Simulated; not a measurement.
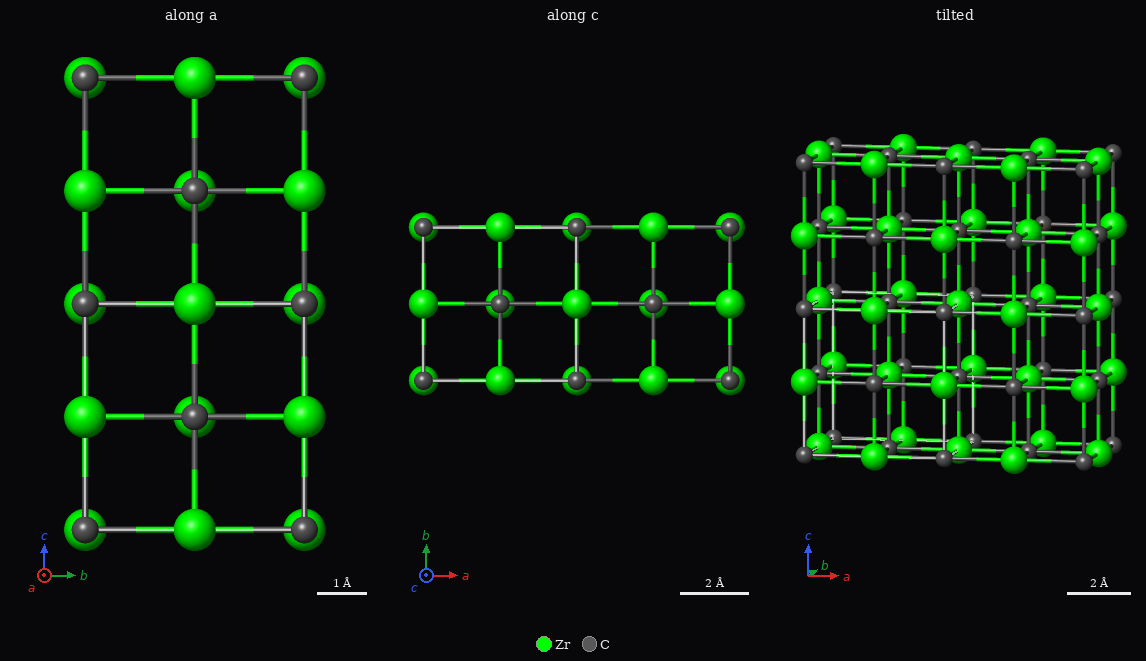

Crystal structure, ball-and-stick style, seen along the a axis, along the c axis and slightly off an axis. Shown are 2×1×2 repeats of the drawn cell (a repeat of the simulation cell), one of them outlined in solid lines. Cell: a = 4.559 Å, b = 4.559 Å, c = 4.700 Å, α = 90.00°, β = 90.00°, γ = 90.00°.

Characterise what is shown.

Chemical formula ZrC. Strictly the space group is I4/mmm (No. 139, within 0.01 Å). It is a distorted form of a face-centred cubic structure, space group Fm-3m (No. 225) within 0.25 Å: rock salt (NaCl type). It has 8 atoms to the cell (4 Zr, 4 C). Around each Zr lie six C in an octahedral arrangement at about 2.3 to 2.4 Å. C bonds to six Zr in an octahedral arrangement at about 2.3 to 2.4 Å. Some metal-metal contacts may not be counted. The bonds build a three-dimensional framework.

Its origin is a measured structure from the Crystallography Open Database. The cell was then strained or its atoms displaced on purpose. A calculation with the program used it as input.

At this level of theory the cell isn't at rest (compressed, at 11 GPa), so its distances can differ from those at equilibrium, the more so the softer the solid.

Run time: the run behind this (2 atoms in its input) needed 58 s (wall time) on one thread of Arm Neoverse V1, with a peak memory of 0.76 GiB. Launch command: `dft run input.yaml --threads 1 --pin off --max-ram 3072MiB --backend cpu --events-out ev --progress --plain --runs-dir out`. The host was shared, so the time is rough. The program was a development build.
